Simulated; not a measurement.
A series of calculations on Zn16Hg

Part 1: Relaxation

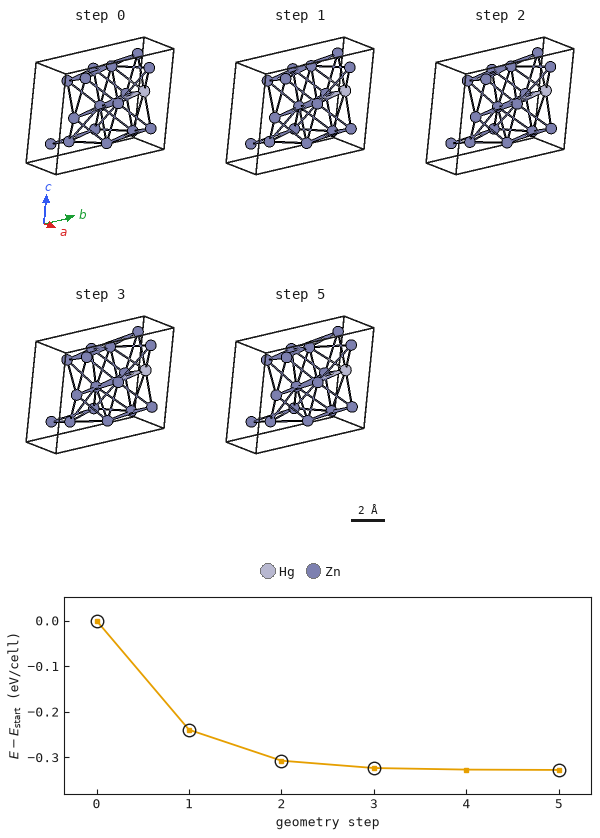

Frames of a relaxation of a defect cell of composition Zn₁₆Hg, marked on the history of the run. Style: ball-and-stick. Shown: the cell of the calculation, reduced to other axes (origin shifted), slightly off an axis. Lengths and directions refer to the drawn axes.

Case: Hg after trading places with the vacancy, charge +0, atoms relaxed.

These are results of DFT PBE, scalar-relativistic, plane waves, PAW, not measurements.

Input file:
```yaml
crystal:
  lattice:
    - [0.0, 4.5592968124, -5.1118931393]
    - [3.9484668629, -2.2796484062, -5.1118931393]
    - [-3.9484668629, -2.2796484062, -5.1118931393]
  atoms:
    - { symbol: Hg, position: [0.4722222222, -0.1944444444, 0.4722222222] }
    - { symbol: Zn, position: [0.1388888889, 0.4722222222, 0.1388888889] }
    - { symbol: Zn, position: [0.8055555556, 0.4722222222, 0.4722222222] }
    - { symbol: Zn, position: [0.4722222222, 0.1388888889, 0.1388888889] }
    - { symbol: Zn, position: [0.1388888889, 0.8055555556, 0.8055555556] }
    - { symbol: Zn, position: [0.8055555556, 0.8055555556, 0.1388888889] }
    - { symbol: Zn, position: [0.4722222222, 0.4722222222, 0.8055555556] }
    - { symbol: Zn, position: [0.8055555556, 0.1388888889, 0.8055555556] }
    - { symbol: Zn, position: [0.8611111111, 0.1944444444, 0.1944444444] }
    - { symbol: Zn, position: [0.1944444444, 0.8611111111, 0.1944444444] }
    - { symbol: Zn, position: [0.8611111111, 0.5277777778, 0.8611111111] }
    - { symbol: Zn, position: [0.5277777778, 0.5277777778, 0.1944444444] }
    - { symbol: Zn, position: [0.1944444444, 0.1944444444, 0.8611111111] }
    - { symbol: Zn, position: [0.8611111111, 0.8611111111, 0.5277777778] }
    - { symbol: Zn, position: [0.5277777778, 0.8611111111, 0.8611111111] }
    - { symbol: Zn, position: [0.1944444444, 0.5277777778, 0.5277777778] }
    - { symbol: Zn, position: [0.5277777778, 0.1944444444, 0.5277777778] }
basis:
  ecutwfc: 420
  xc_grid: 2
kpoints:
  mp_grid: { grid: [4, 4, 4], shift: [0.5, 0.5, 0.5] }
hamiltonian:
  xc: pbe
scf:
  occupations: { method: gaussian, width: 0.1 }
output:
  forces: true
  stress: false
  eigenvalues: true
relax:
  adjacent_minimum: "off"
  f_tol: 0.02
  max_steps: 60
```

Command:
```bash
dft run input.yaml --threads 4 --pin off --max-ram 8192MiB --backend cpu --events-out ev --progress --plain --runs-dir out
```

> Describe the path.

Over 5 geometry steps the energy falls by 0.328 eV per cell of the calculation. The largest force component goes from 0.88 to 0.0063 eV/Å. Zn14 moves most: 0.30 Å along [−1 −2 −1]. Largest moves by element: Zn 0.30 Å, Hg 0.18 Å. The cell stays as it was. Some distances before and after: Zn6–Zn12 2.974 → 3.385 Å, Zn6–Zn11 2.974 → 3.346 Å, Zn3–Zn14 2.974 → 3.318 Å, Hg1–Zn12 2.974 → 3.302 Å. Cost: 2.1 min on 4 threads of Intel(R) Xeon(R) 6975P-C (Granite Rapids), on a shared host, peak memory 1.6 GiB. From step 0 to 1: Hg1 moves most (0.10 Å), energy −0.239 eV per cell of the calculation. From step 1 to 2: Zn14 moves most (0.12 Å), energy −67.8 meV per cell of the calculation. From step 2 to 3: Zn6 moves most (0.14 Å), energy −16.1 meV per cell of the calculation. From step 3 to 5: Zn6 moves most (0.09 Å), energy −4.2 meV per cell of the calculation.

| step | E − E(0), meV/atom | largest force component, eV/Å |
| --- | --- | --- |
| 0 | 0.00 | 0.8760 |
| 1 | -14.08 | 0.2620 |
| 2 | -18.07 | 0.0670 |
| 3 | -19.02 | 0.0401 |
| 4 | -19.22 | 0.0191 |
| 5 | -19.27 | 0.0063 |

Limits of the set-up: the periodic images lie only 6.8 Å apart, so the values are limited by the cell's size.

Part 2: Relaxation

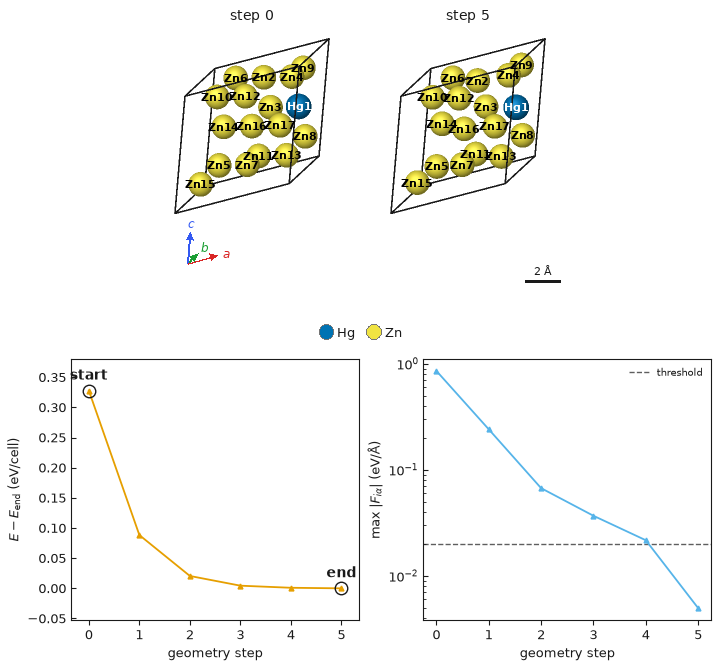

First and last geometry of a relaxation of a defect cell of composition Zn$_{16}$Hg, with the history of the run. Style: spheres-only. Shown: the cell of the calculation, reduced to other axes (origin shifted), slightly off an axis. Lengths and directions refer to the drawn axes.

Case: Hg on a Zn site beside a Zn vacancy, charge +0, atoms relaxed.

The calculation used DFT PBE, scalar-relativistic, plane waves, PAW.

Input
```yaml
crystal:
  lattice:
    - [0.0, 4.5592968124, -5.1118931393]
    - [3.9484668629, -2.2796484062, -5.1118931393]
    - [-3.9484668629, -2.2796484062, -5.1118931393]
  atoms:
    - { symbol: Hg, position: [0.1388888889, 0.1388888889, 0.4722222222] }
    - { symbol: Zn, position: [0.1388888889, 0.4722222222, 0.1388888889] }
    - { symbol: Zn, position: [0.8055555556, 0.4722222222, 0.4722222222] }
    - { symbol: Zn, position: [0.4722222222, 0.1388888889, 0.1388888889] }
    - { symbol: Zn, position: [0.1388888889, 0.8055555556, 0.8055555556] }
    - { symbol: Zn, position: [0.8055555556, 0.8055555556, 0.1388888889] }
    - { symbol: Zn, position: [0.4722222222, 0.4722222222, 0.8055555556] }
    - { symbol: Zn, position: [0.8055555556, 0.1388888889, 0.8055555556] }
    - { symbol: Zn, position: [0.8611111111, 0.1944444444, 0.1944444444] }
    - { symbol: Zn, position: [0.1944444444, 0.8611111111, 0.1944444444] }
    - { symbol: Zn, position: [0.8611111111, 0.5277777778, 0.8611111111] }
    - { symbol: Zn, position: [0.5277777778, 0.5277777778, 0.1944444444] }
    - { symbol: Zn, position: [0.1944444444, 0.1944444444, 0.8611111111] }
    - { symbol: Zn, position: [0.8611111111, 0.8611111111, 0.5277777778] }
    - { symbol: Zn, position: [0.5277777778, 0.8611111111, 0.8611111111] }
    - { symbol: Zn, position: [0.1944444444, 0.5277777778, 0.5277777778] }
    - { symbol: Zn, position: [0.5277777778, 0.1944444444, 0.5277777778] }
basis:
  ecutwfc: 420
  xc_grid: 2
kpoints:
  mp_grid: { grid: [4, 4, 4], shift: [0.5, 0.5, 0.5] }
hamiltonian:
  xc: pbe
scf:
  occupations: { method: gaussian, width: 0.1 }
output:
  forces: true
  stress: false
  eigenvalues: true
  write_density: true
  write_potential: true
  elf: true
  volumetric_format: npy
relax:
  adjacent_minimum: "off"
  f_tol: 0.02
  max_steps: 60
```

Command:
```bash
dft run input.yaml --threads 4 --pin off --max-ram 8192MiB --backend cpu --events-out ev --progress --plain --runs-dir out
```

Did the run converge, and what did it change?

It converged. The energy falls by 0.328 eV per cell of the calculation in 5 geometry steps. The largest force component goes from 0.86 to 0.005 eV/Å. Zn16 moves most: 0.30 Å along [−2 −1 −1]. Largest moves by element: Zn 0.30 Å, Hg 0.18 Å. The cell doesn't change. Near-neighbour distances that change, for instance: Zn2–Zn9 2.974 → 3.402 Å, Zn2–Zn11 2.974 → 3.340 Å, Hg1–Zn9 2.974 → 3.321 Å, Zn3–Zn16 2.974 → 3.304 Å.

| step | E − E(0), meV/atom | largest force component, eV/Å |
| --- | --- | --- |
| 0 | 0.00 | 0.8558 |
| 1 | -14.08 | 0.2409 |
| 2 | -18.07 | 0.0671 |
| 3 | -19.02 | 0.0369 |
| 4 | -19.22 | 0.0217 |
| 5 | -19.28 | 0.0050 |

Limits of the set-up: the periodic images lie only 6.8 Å apart, so the values are limited by the cell's size.

Part 3: Path

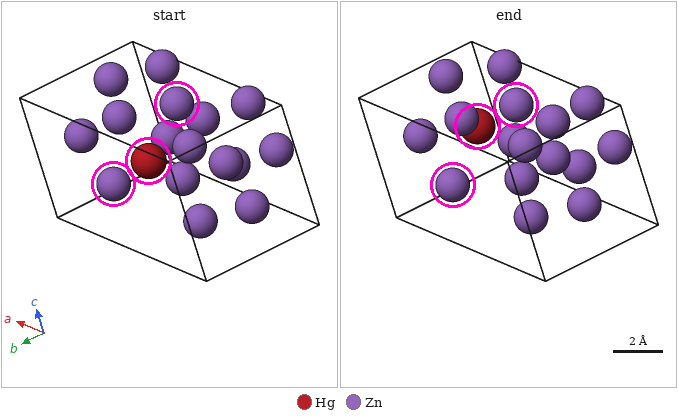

The two relaxed end points of a path for a defect cell of composition Zn16Hg (17 atoms in the cell). The picture is a spheres-only view of the simulation cell (origin moved), seen from a free direction. The atoms that move most are ringed.

These are results of DFT PBE, scalar-relativistic, plane waves, PAW, not measurements.

Input
```yaml
crystal:
  lattice:
    - [0.0, 4.5592968124, -5.1118931393]
    - [3.9484668629, -2.2796484062, -5.1118931393]
    - [-3.9484668629, -2.2796484062, -5.1118931393]
  atoms:
    - { symbol: Hg, position: [0.1621353498, 0.1182454068, 0.4797968163] }
    - { symbol: Zn, position: [0.1562381786, 0.4855421493, 0.1590390457] }
    - { symbol: Zn, position: [0.7912997563, 0.4801434611, 0.4687860509] }
    - { symbol: Zn, position: [0.4756827744, 0.1335787846, 0.1285991425] }
    - { symbol: Zn, position: [0.135393814, 0.7908011941, 0.8190656617] }
    - { symbol: Zn, position: [0.7974926597, 0.79706967, 0.1412556293] }
    - { symbol: Zn, position: [0.4721213644, 0.4811428892, 0.8036011663] }
    - { symbol: Zn, position: [0.7987844752, 0.1290980032, 0.8009938509] }
    - { symbol: Zn, position: [0.8438902186, 0.1812427303, 0.1773378658] }
    - { symbol: Zn, position: [0.1974838654, 0.8656315955, 0.1956907282] }
    - { symbol: Zn, position: [0.8541609907, 0.5207406935, 0.848037296] }
    - { symbol: Zn, position: [0.5383309369, 0.5429578069, 0.2055407641] }
    - { symbol: Zn, position: [0.1958555119, 0.2049566001, 0.8684583617] }
    - { symbol: Zn, position: [0.8406440226, 0.8475636322, 0.5103076423] }
    - { symbol: Zn, position: [0.5189935913, 0.8581527701, 0.8493088735] }
    - { symbol: Zn, position: [0.212370876, 0.5542513453, 0.5403929538] }
    - { symbol: Zn, position: [0.5368993919, 0.203325712, 0.5315659289] }
basis:
  ecutwfc: 420
  xc_grid: 2
kpoints:
  mp_grid: { grid: [4, 4, 4], shift: [0.5, 0.5, 0.5] }
hamiltonian:
  xc: pbe
scf:
  occupations: { method: gaussian, width: 0.1 }
output:
  forces: true
neb:
  images: 5
  f_tol: 0.05
  max_iterations: 70
  order_check: false
  final_atoms:
    - { symbol: Hg, position: [0.4513872205, -0.1718903909, 0.4798319024] }
    - { symbol: Zn, position: [0.1308799624, 0.4639188467, 0.1410732542] }
    - { symbol: Zn, position: [0.8133905122, 0.4568621471, 0.4685389443] }
    - { symbol: Zn, position: [0.4678929431, 0.1430625705, 0.1297470472] }
    - { symbol: Zn, position: [0.1239362436, 0.801681888, 0.819136838] }
    - { symbol: Zn, position: [0.8190896955, 0.8224437885, 0.1593777779] }
    - { symbol: Zn, position: [0.4626098885, 0.4653176251, 0.8014013329] }
    - { symbol: Zn, position: [0.8140865574, 0.1383765587, 0.8040269996] }
    - { symbol: Zn, position: [0.876037438, 0.2047435053, 0.204870748] }
    - { symbol: Zn, position: [0.1988169218, 0.8643873442, 0.1953940617] }
    - { symbol: Zn, position: [0.853584081, 0.5207852554, 0.8472118689] }
    - { symbol: Zn, position: [0.5155960204, 0.5122512086, 0.1778584549] }
    - { symbol: Zn, position: [0.1917730702, 0.1861570575, 0.8496361713] }
    - { symbol: Zn, position: [0.8878622611, 0.8795908754, 0.5405660823] }
    - { symbol: Zn, position: [0.53796663, 0.8630451312, 0.8682294476] }
    - { symbol: Zn, position: [0.1801890709, 0.5070180366, 0.5097359243] }
    - { symbol: Zn, position: [0.5360125945, 0.2033596632, 0.5311409223] }
```

Launched with:
```bash
dft run input.yaml --threads 4 --pin off --max-ram 8192MiB --backend cpu --events-out ev --progress --plain --runs-dir out
```

**What barrier does the band find between them, and by what path?**

The barrier is about 0.174 eV in both directions, with image 3 at the top; the ends have the same energy. The Hg atom travels furthest, 2.29 Å from end to end, along [1 −1 0], on a straight line. At the highest image its nearest neighbour (Zn) is 2.65 Å away, against 2.63 Å at the start, and the surrounding atoms stand up to 0.61 Å off the mean of their end positions. The band converged in 12 iterations. The largest component of the band force went from 1.6 to 0.025 eV/Å. The climbing image converged on the top of the path. Its curvatures weren't checked.

Energies of the converged images:

```csv
image,path (Å),E (eV)
0,0.00,0.000
1,0.64,0.036
2,1.27,0.119
3,1.91,0.174
4,2.54,0.119
5,3.18,0.036
6,3.81,0.000
```

The geometry at the top of the path:

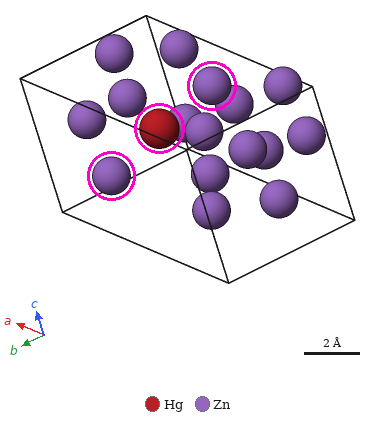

Limits of the set-up: the periodic images lie only 6.8 Å apart, so the values are limited by the cell's size.

The run took 29 min on 4 threads of Intel(R) Xeon(R) 6975P-C (Granite Rapids) (shared host), peak memory 4.8 GiB.
